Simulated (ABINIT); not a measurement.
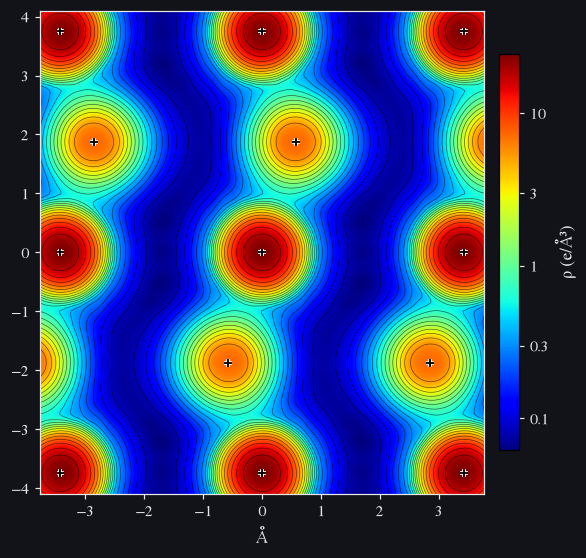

The valence pseudo-density on a plane through atoms (crosses mark nuclei in the plane).

These are results of ABINIT, Kohn-Sham DFT of a periodic cell, PBEsol, JTH PAW PBE v2.0, not measurements.

Candidates:
A. CuO, a = 4.68 Å, b = 3.42 Å, c = 5.13 Å, α = 90.00°, β = 99.54°, γ = 90.00°. Space group C2/c; not relaxed (largest force 0.3 eV/Å); computed pressure about −3 GPa in this cell.
B. Sr₃SnO, a = 5.12 Å, b = 5.12 Å, c = 5.12 Å, α = 90.00°, β = 90.00°, γ = 90.00°. Space group Pm-3m.
C. GaAs, a = 5.65 Å, b = 5.65 Å, c = 5.65 Å, α = 90.00°, β = 90.00°, γ = 90.00°. Space group F-43m.

Question: Which candidate gave the map?

Answer: Candidate A: CuO on the (101) plane of the conventional cell, which holds Cu and O. Cu–O (1.96 Å): ρ at the midpoint is about 0.6 e/Å³.

Run times: 3 timed runs behind this (PBEsol single point; inputs of 2 to 5 atoms) took 8.6 to 91 s of wall time each, on one thread of Arm Neoverse V1. Launch command: `abinit run.abi > log 2>&1`. The hosts were shared with other jobs.
